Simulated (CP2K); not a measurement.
Run report: Ni3Si, geometry relaxation (part 2 of 4)

Ni3Si (Pm-3m, 4 atoms in the cell); DFT, PBE, Gaussian and plane waves, basis SZV-MOLOPT-SR-GTH, GTH potentials (CP2K 2026.2); 5×5×5 k-mesh. The structure derives from an entry of the Crystallography Open Database. The geometry comes from this level: r2SCAN.

Geometry of the input (Å; fractional positions):
```
3.4648  0.0000  0.0000
0.0000  3.4648  0.0000
0.0000  -0.0000  3.4648
Si -0.0000  0.0000  0.0000
Ni 0.0000  0.5000  0.5000
Ni 0.5000  -0.0000  0.5000
Ni 0.5000  0.5000  0.0000
```

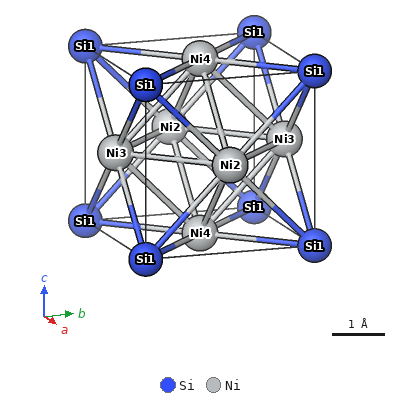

**Figure 1.** The starting structure (ball-and-stick view of the cell of the calculation, seen slightly off an axis; atoms are numbered from 1 in the order of the input).

What the program printed, continued
```
 CELL| Volume [angstrom^3]:                                            43.136891
 CELL| Vector a [angstrom]:       3.507     0.000     0.000   |a| =     3.507112
 CELL| Vector b [angstrom]:       0.000     3.507     0.000   |b| =     3.507112
 CELL| Vector c [angstrom]:       0.000     0.000     3.507   |c| =     3.507112
 CELL| Angle (b,c), alpha [degree]:                                    90.000000
 CELL| Angle (a,c), beta  [degree]:                                    90.000000
 CELL| Angle (a,b), gamma [degree]:                                    90.000000
 CELL| Numerically orthorhombic:                                             YES
 CELL| Periodicity                                                           XYZ

 Extrapolation method: initial_guess

 Number of electrons:                                                         58
 Number of occupied orbitals:                                                 29
 Number of molecular orbitals:                                                34

 Number of orbital functions:                                                 34
 Number of independent orbital functions:                                     34

 SCF WAVEFUNCTION OPTIMIZATION

  ------------------------------------------------------------------------------
     1 Broy./Diag. 0.30E+00    0.5     1.52129609      -513.0316361045 -5.13E+02
     2 Broy./Diag. 0.30E+00    0.6     0.62842789      -495.3130297778  1.77E+01
     3 Broy./Diag. 0.30E+00    0.7     0.16475392      -507.8104365209 -1.25E+01
     4 Broy./Diag. 0.30E+00    0.6     0.09515721      -511.3453802803 -3.53E+00
     5 Broy./Diag. 0.30E+00    0.6     0.02607527      -511.2457725104  9.96E-02
     6 Broy./Diag. 0.30E+00    0.6     0.00047839      -511.5245941736 -2.79E-01
     7 Broy./Diag. 0.30E+00    0.6     0.00047847      -511.5190976488  5.50E-03
     8 Broy./Diag. 0.30E+00    0.6     0.00023477      -511.5152360132  3.86E-03
     9 Broy./Diag. 0.30E+00    0.6     0.00016660      -511.5147402561  4.96E-04
    10 Broy./Diag. 0.30E+00    0.6     0.00003839      -511.5149777870 -2.38E-04
    11 Broy./Diag. 0.30E+00    0.6     0.00000235      -511.5150428477 -6.51E-05
    12 Broy./Diag. 0.30E+00    0.6     0.00000178      -511.5150390971  3.75E-06
    13 Broy./Diag. 0.30E+00    0.6     0.00000029      -511.5150370369  2.06E-06

  *** SCF run converged in    13 steps ***

  Electronic density on regular grids:        -58.0000250548       -0.0000250548
  Core density on regular grids:               57.9999999983       -0.0000000017
  Total charge density on r-space grids:       -0.0000250565
  Total charge density g-space grids:          -0.0000250565

  Overlap energy of the core charge distribution:               0.00000000000001
  Self energy of the core charge distribution:               -793.67552844016836
  Core Hamiltonian energy:                                    227.75568521829587
  Hartree energy:                                             107.54373368170553
  Exchange-correlation energy:                                -53.13885511674570
  Electronic entropic energy:                                  -0.00007237995177
  Fermi energy:                                                 0.60973424294901

  Total energy:                                              -511.51503703687411
  Total energy (extrapolated to T->0):                       -511.51500084689820

 ENERGY| Total FORCE_EVAL ( QS ) energy [hartree]           -511.515034892319420

 FORCES| Atomic forces [hartree/bohr]
 FORCES|   Atom     x               y               z               |f|
 FORCES|      1 -6.52606077E-11 -6.52586452E-11 -6.52602229E-11   1.13033333E-10
 FORCES|      2  3.13848080E-08  3.10381268E-08  3.10381233E-08   5.39605096E-08
 FORCES|      3  3.10381354E-08  3.13848145E-08  3.10381537E-08   5.39605357E-08
 FORCES|      4  3.10381369E-08  3.10381439E-08  3.13847854E-08   5.39605140E-08
 FORCES| Sum     9.33958197E-08  9.33958266E-08  9.33958022E-08
 FORCES| Total atomic force                                       1.61766299E-07

 STRESS| Analytical stress tensor [bar]
 STRESS|                        x                   y                   z
 STRESS|      x        4.33198100872E+05   1.30213686807E-02   1.30213621735E-02
 STRESS|      y        1.30213686807E-02   4.33198100903E+05   1.30213632103E-02
 STRESS|      z        1.30213621735E-02   1.30213632103E-02   4.33197029920E+05
 STRESS| 1/3 Trace                                             4.33197743898E+05
 STRESS| Determinant                                           8.12940122191E+16

 STRESS| Eigenvectors and eigenvalues of the analytical stress tensor [bar]
 STRESS|                        1                   2                   3
 STRESS| Eigenvalues   4.33197029607E+05   4.33198087866E+05   4.33198114222E+05
 STRESS|      x          -0.012007432269      0.707532499578      0.706578787971
 STRESS|      y          -0.012007072961     -0.706680806256      0.707430610214
 STRESS|      z           0.999855815490      0.000010482077      0.016980816262

 SPGR STRESS| Symmetrized stress tensor [GPa]
 SPGR STRESS|                        x                   y                   z
 SPGR STRESS|      x        4.33197743898E+01   7.92203441896E-24   7.92203441896E-24
 SPGR STRESS|      y        7.92203441896E-24   4.33197743898E+01   7.92203441896E-24
 SPGR STRESS|      z        7.92203441896E-24   7.92203441896E-24   4.33197743898E+01
 SPGR STRESS| 1/3 Trace                                             4.33197743898E+01
 SPGR STRESS| Determinant                                           8.12940122193E+04

 SPGR STRESS| Eigenvectors and eigenvalues of the symmetrized stress tensor [GPa]
 SPGR STRESS|                        1                   2                   3
 SPGR STRESS| Eigenvalues   4.33197743898E+01   4.33197743898E+01   4.33197743898E+01
 SPGR STRESS|      x           1.000000000000      0.000000000000      0.000000000000
 SPGR STRESS|      y           0.000000000000      1.000000000000      0.000000000000
 SPGR STRESS|      z           0.000000000000      0.000000000000      1.000000000000

 OPT| **************************************************************************
 OPT| Step number                                                              1
 OPT| Optimization method                                                   BFGS
 OPT| Total energy [hartree]                                     -511.5150348923
 OPT| Internal pressure [bar]                                  433197.7438982565
 OPT| Effective energy change [hartree]                            -0.0173192668
 OPT| Predicted energy change [hartree]                            -0.0095976221
 OPT| Scaling factor                                                0.0000000000
 OPT| Step size                                                     0.0799900915
 OPT| Trust radius                                                  0.4724315332
 OPT| Decrease in energy                                                     YES
 OPT| Used time [s]                                                        9.597
 OPT|
 OPT| Maximum step size                                             0.0799900915
 OPT| Convergence limit for maximum step size                       0.0030000000
 OPT| Maximum step size is converged                                          NO
 OPT|
 OPT| RMS step size                                                 0.0326558181
 OPT| Convergence limit for RMS step size                           0.0015000000
 OPT| RMS step size is converged                                              NO
 OPT|
 OPT| Maximum gradient                                              0.0646733808
 OPT| Convergence limit for maximum gradient                        0.0003000000
 OPT| Maximum gradient is converged                                           NO
 OPT|
 OPT| RMS gradient                                                  0.0264027971
 OPT| Convergence limit for RMS gradient                            0.0003000000
 OPT| RMS gradient is converged                                               NO
 OPT|
 OPT| Pressure deviation [bar]                                 433197.7438982565
 OPT| Pressure tolerance [bar]                                    300.0000000000
 OPT| Pressure is converged                                                   NO
 OPT| **************************************************************************
 OPT| Estimated peak process memory after this step [MiB]                    250

 --------------------------
 OPTIMIZATION STEP:      2
 --------------------------

 CELL| Volume [angstrom^3]:                                            50.073745
 CELL| Vector a [angstrom]:       3.686     0.000     0.000   |a| =     3.685842
 CELL| Vector b [angstrom]:       0.000     3.686     0.000   |b| =     3.685842
 CELL| Vector c [angstrom]:       0.000     0.000     3.686   |c| =     3.685842
 CELL| Angle (b,c), alpha [degree]:                                    90.000000
 CELL| Angle (a,c), beta  [degree]:                                    90.000000
 CELL| Angle (a,b), gamma [degree]:                                    90.000000
 CELL| Numerically orthorhombic:                                             YES
 CELL| Periodicity                                                           XYZ

 Extrapolation method: initial_guess

 Number of electrons:                                                         58
 Number of occupied orbitals:                                                 29
 Number of molecular orbitals:                                                34

 Number of orbital functions:                                                 34
 Number of independent orbital functions:                                     34

 SCF WAVEFUNCTION OPTIMIZATION

  ------------------------------------------------------------------------------
     1 NoMix/Diag. 0.30E+00    0.4     1.54981873      -512.4714823660 -5.12E+02
     2 Broy./Diag. 0.30E+00    0.6     0.64830856      -494.8128479670  1.77E+01
     3 Broy./Diag. 0.30E+00    0.6     0.12143583      -508.2435141511 -1.34E+01
     4 Broy./Diag. 0.30E+00    0.6     0.17222337      -511.2109221762 -2.97E+00
     5 Broy./Diag. 0.30E+00    0.6     0.06992292      -510.6558299118  5.55E-01
     6 Broy./Diag. 0.30E+00    0.6     0.00297307      -511.5093727887 -8.54E-01
     7 Broy./Diag. 0.30E+00    0.6     0.00457353      -511.5213574268 -1.20E-02
     8 Broy./Diag. 0.30E+00    0.6     0.00161228      -511.5412532249 -1.99E-02
     9 Broy./Diag. 0.30E+00    0.6     0.00073473      -511.5348934337  6.36E-03
    10 Broy./Diag. 0.30E+00    0.6     0.00004766      -511.5392932739 -4.40E-03
    11 Broy./Diag. 0.30E+00    0.6     0.00000994      -511.5390828007  2.10E-04
    12 Broy./Diag. 0.30E+00    0.6     0.00001900      -511.5391219891 -3.92E-05
    13 Broy./Diag. 0.30E+00    0.6     0.00000996      -511.5391012638  2.07E-05
    14 Broy./Diag. 0.30E+00    0.6     0.00000105      -511.5390902726  1.10E-05
    15 Broy./Diag. 0.30E+00    0.6     0.00000054      -511.5390822171  8.06E-06

  *** SCF run converged in    15 steps ***

  Electronic density on regular grids:        -58.0000056349       -0.0000056349
  Core density on regular grids:               57.9999999983       -0.0000000017
  Total charge density on r-space grids:       -0.0000056366
  Total charge density g-space grids:          -0.0000056366

  Overlap energy of the core charge distribution:               0.00000000000000
  Self energy of the core charge distribution:               -793.67552844016836
  Core Hamiltonian energy:                                    226.85243089360429
  Hartree energy:                                             108.16470108366947
  Exchange-correlation energy:                                -52.88049972948772
  Electronic entropic energy:                                  -0.00018602472309
  Fermi energy:                                                 0.50721461670895

  Total energy:                                              -511.53908221710469
  Total energy (extrapolated to T->0):                       -511.53898920474313

 ENERGY| Total FORCE_EVAL ( QS ) energy [hartree]           -511.539080264064694

 FORCES| Atomic forces [hartree/bohr]
 FORCES|   Atom     x               y               z               |f|
 FORCES|      1  8.12024575E-12  8.73253459E-12  8.10953510E-12   1.44208221E-11
 FORCES|      2  1.83806622E-08  1.82327891E-08  1.82332745E-08   3.16660013E-08
 FORCES|      3  1.82333111E-08  1.83808404E-08  1.82331261E-08   3.16663199E-08
 FORCES|      4  1.82332544E-08  1.82328256E-08  1.83807795E-08   3.16660788E-08
 FORCES| Sum     5.48553480E-08  5.48551876E-08  5.48552896E-08
 FORCES| Total atomic force                                       9.50121234E-08

 STRESS| Analytical stress tensor [bar]
 STRESS|                        x                   y                   z
 STRESS|      x        1.00122733205E+05   1.43943319397E-02   1.43942158964E-02
 STRESS|      y        1.43943319397E-02   1.00122716069E+05   1.43943214214E-02
 STRESS|      z        1.43942158964E-02   1.43943214214E-02   1.00122710345E+05
 STRESS| 1/3 Trace                                             1.00122719873E+05
 STRESS| Determinant                                           1.00368611609E+15

 STRESS| Eigenvectors and eigenvalues of the analytical stress tensor [bar]
 STRESS|                        1                   2                   3
 STRESS| Eigenvalues   1.00122698341E+05   1.00122710258E+05   1.00122751020E+05
 STRESS|      x          -0.094470705885     -0.652329957728      0.752024542139
 STRESS|      y          -0.580174259050      0.649938566087      0.490894784500
 STRESS|      z           0.808995126602      0.389930104716      0.439865205001

 SPGR STRESS| Symmetrized stress tensor [GPa]
 SPGR STRESS|                        x                   y                   z
 SPGR STRESS|      x        1.00122719873E+01  -7.92203441896E-24  -7.92203441896E-24
 SPGR STRESS|      y       -7.92203441896E-24   1.00122719873E+01  -1.58440688379E-23
 SPGR STRESS|      z       -7.92203441896E-24  -1.58440688379E-23   1.00122719873E+01
 SPGR STRESS| 1/3 Trace                                             1.00122719873E+01
 SPGR STRESS| Determinant                                           1.00368611609E+03

 SPGR STRESS| Eigenvectors and eigenvalues of the symmetrized stress tensor [GPa]
 SPGR STRESS|                        1                   2                   3
 SPGR STRESS| Eigenvalues   1.00122719873E+01   1.00122719873E+01   1.00122719873E+01
 SPGR STRESS|      x           0.000000000000      1.000000000000      0.000000000000
 SPGR STRESS|      y           1.000000000000      0.000000000000      0.000000000000
 SPGR STRESS|      z           0.000000000000      0.000000000000      1.000000000000

 OPT| **************************************************************************
 OPT| Step number                                                              2
 OPT| Optimization method                                                   BFGS
 OPT| Total energy [hartree]                                     -511.5390802641
 OPT| Internal pressure [bar]                                  100122.7198730292
 OPT| Effective energy change [hartree]                            -0.0240453717
 OPT| Predicted energy change [hartree]                            -0.0327652186
 OPT| Scaling factor                                                0.0000000000
 OPT| Step size                                                     0.3377506919
 OPT| Trust radius                                                  0.4724315332
 OPT| Decrease in energy                                                     YES
 OPT| Used time [s]                                                        9.573
 OPT|
 OPT| Maximum step size                                             0.3377506919
 OPT| Convergence limit for maximum step size                       0.0030000000
 OPT| Maximum step size is converged
[...]
-

 CELL| Volume [angstrom^3]:                                            53.941658
 CELL| Vector a [angstrom]:       3.778     0.000     0.000   |a| =     3.778401
 CELL| Vector b [angstrom]:       0.000     3.778     0.000   |b| =     3.778401
 CELL| Vector c [angstrom]:       0.000     0.000     3.778   |c| =     3.778401
 CELL| Angle (b,c), alpha [degree]:                                    90.000000
 CELL| Angle (a,c), beta  [degree]:                                    90.000000
 CELL| Angle (a,b), gamma [degree]:                                    90.000000
 CELL| Numerically orthorhombic:                                             YES
 CELL| Periodicity                                                           XYZ

 Extrapolation method: initial_guess

 Number of electrons:                                                         58
 Number of occupied orbitals:                                                 29
 Number of molecular orbitals:                                                34

 Number of orbital functions:                                                 34
 Number of independent orbital functions:                                     34

 SCF WAVEFUNCTION OPTIMIZATION
```

Run time: the PBE relaxation behind this (4 atoms in its input) took 71 s of wall time on 2 threads of Intel Xeon Platinum 8259CL (Skylake/Cascade Lake). Command: `cp2k.psmp -i run.inp`. The host was shared with other jobs, which can slow a run.
